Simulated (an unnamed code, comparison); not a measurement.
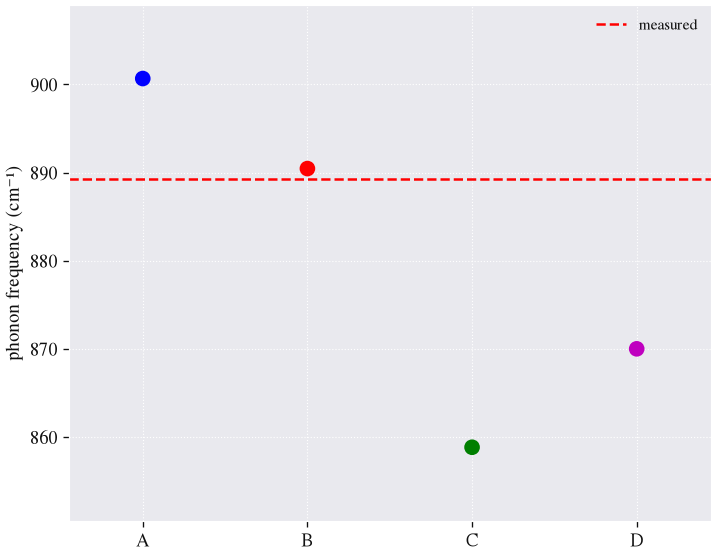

Plotted: longitudinal (LO) partner of zone-centre mode A1 no. 1: LO level 1 of that symmetry counted upwards, wave vector along the dipole (c) by several levels of theory beside the measured value for AlN (wurtzite), space group P6_3mc (No. 186). The labels are replaced by letters. In alphabetical order the cases are: LDA; PBE; PBEsol; r2SCAN.

Cell as given: a = 3.113 Å, b = 3.113 Å, c = 4.981 Å, α = 90.00°, β = 90.00°, γ = 120.00°; 4 atoms.

Calculation (unnamed code): density functional and related methods for the ideal system with static nuclei, beside a published experiment.

The measurement: Raman spectroscopy, 488 nm laser; thick MOCVD single-crystal film on sapphire with air-pocketed AlN layer.

> Which letter stands for which level of theory?

A: r2SCAN (900.7 cm⁻¹); B: LDA (890.5 cm⁻¹); C: PBE (858.8 cm⁻¹); D: PBEsol (870.0 cm⁻¹).

Note: about the measurement: 22.5 µm film on sapphire, possible residual strain; about the measurement and the calculation: same longitudinal mode with wave vector along c; 26.66 THz is 889 cm⁻¹, no heavy doping reported; runs made as convergence tests (coarser mesh, lower cutoff, thinner slab) are left out here.

Notes kept with the whole set of runs made for this paper; some concern runs or levels that aren't shown here:
- Warning in the output of PBE, cutoff lowered to 240 eV gamma on 9×9×6: Warning: basis.ecutwfc = 240 eV is below the records' recommended 420 eV, and the density's cutoff is lower with it unless basis.ecutrho_ratio is high enough to keep the records' density cutoff: compare with a run at a higher cutoff
- Warning in the output of PBE, coarse k mesh gamma on 3×3×2: WARN: field response: ε∞ stands inside a basis, on 6×6×4 points; the force constants stand on the 3×3×2 k-mesh, whose period is 8.65 times the interband length at k = (0.0000, 0.0000, 0.0000), direct gap 3.955 eV, under 14: take them and everything formed from them as unconverged, and compare with a denser kpoints.mp_grid
- The levels marked 'coarse k mesh' or 'cutoff lowered' are unconverged on purpose, to show what the saving costs.
- The runs used are flagged as follows: the cutoff lies below the one recommended for the datasets (PBE, cutoff lowered to 240 eV gamma on 9×9×6); the k mesh is coarse for the response to a field (PBE, coarse k mesh gamma on 3×3×2).
- A check of the database entry that serves as start cell says: inner coordinate u about 0.002 short. It is no reference to that extent; relaxed levels don't depend on it.

Time and hardware: 14 of the runs behind this (unnamed code) needed 1.4 s to 3.6 min of wall time each (median 19 s), on 1 to 4 threads of various AMD EPYC, Arm Neoverse and Intel Xeon processors (where recorded). Of these: PBEsol cell relaxation (4 atoms), 5 s on one thread; PBE cell relaxation (3 runs, 4 atoms), 1.4 to 23 s each on one thread; PBE+D3(BJ) cell relaxation (4 atoms), 8.7 s on 2 threads; PBEsol phonon run, 55 s on 2 threads; LDA phonon run, 87 s on 2 threads; r2SCAN phonon run, 2.3 min on 2 threads. Launch command of the longest: `dft run input.yaml --threads 1 --pin off --max-ram 2560MiB --backend cpu --events-out ev --progress --plain --runs-dir out`. Each time covers all that its run computed. Some hosts were shared with other jobs. The unnamed code was a development build.
